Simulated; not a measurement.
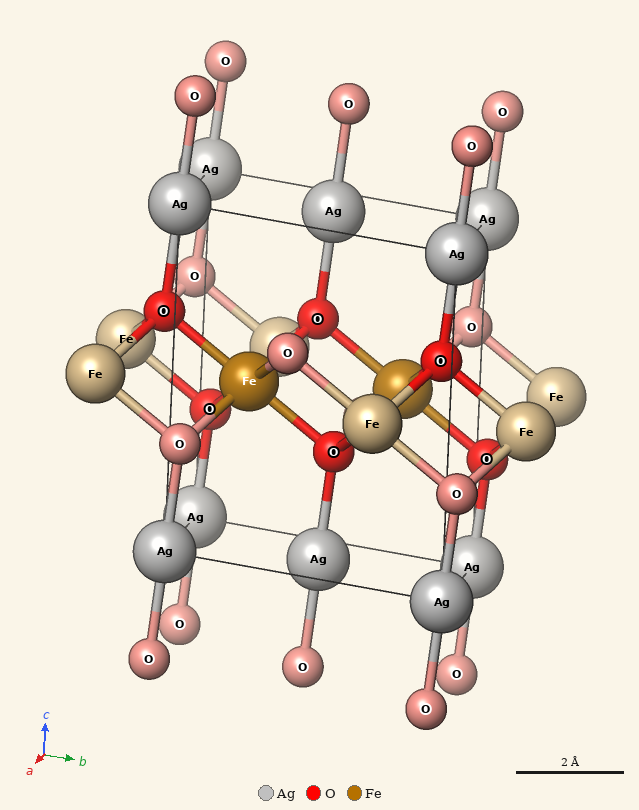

A ball-and-stick rendering, viewed slightly off an axis. The lines enclose the cell (the run's own, in a reduced setting); boundary atoms appear with their images. Every bond is drawn to its end, so some atoms lie outside the box, in fainter colours.

```
CELL_PARAMETERS angstrom
1.53709 -2.66232 0.00000
-4.61127 -2.66232 0.00000
0.00000 1.77488 -6.26820
ATOMIC_POSITIONS crystal
Ag 0.00000 0.00000 0.00000
Ag 0.50000 0.50000 0.00000
O 0.83320 0.94440 0.66640
O 0.33320 0.44440 0.66640
O 0.66680 0.55560 0.33360
O 0.16680 0.05560 0.33360
Fe 0.25000 0.75000 0.50000
Fe 0.75000 0.25000 0.50000
```

The numbers come from DFT, PAW plane waves, r2SCAN+U, using E_cut = 500 eV, k-points about 0.34 Å⁻¹ apart, cold smearing of 0.012 eV, U_eff = 4.17 eV on Fe d, collinear spins. The state is ferromagnetic.

How are the electrons shared out in a Bader analysis?

Fe +1.95 e; Ag +0.53 e; O -1.24 e.

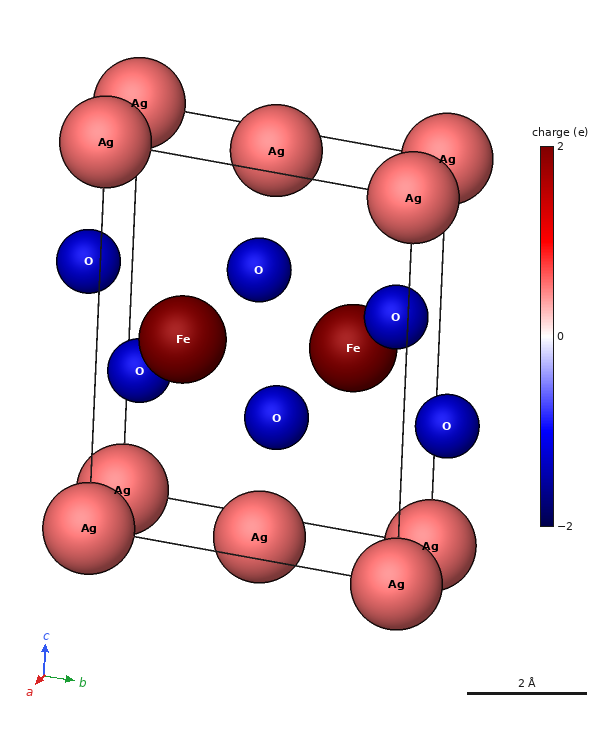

The atoms coloured by those charges.

The model is a structure as deposited in the Crystallography Open Database, scaled to 103.5 % of the listed volume; its atoms and cell weren't optimised. A calculation with the program used it as input.

Run time: the run behind this (8 atoms in its input) took 2.3 min (wall time) on one thread (processor not recorded). The program was a development build.
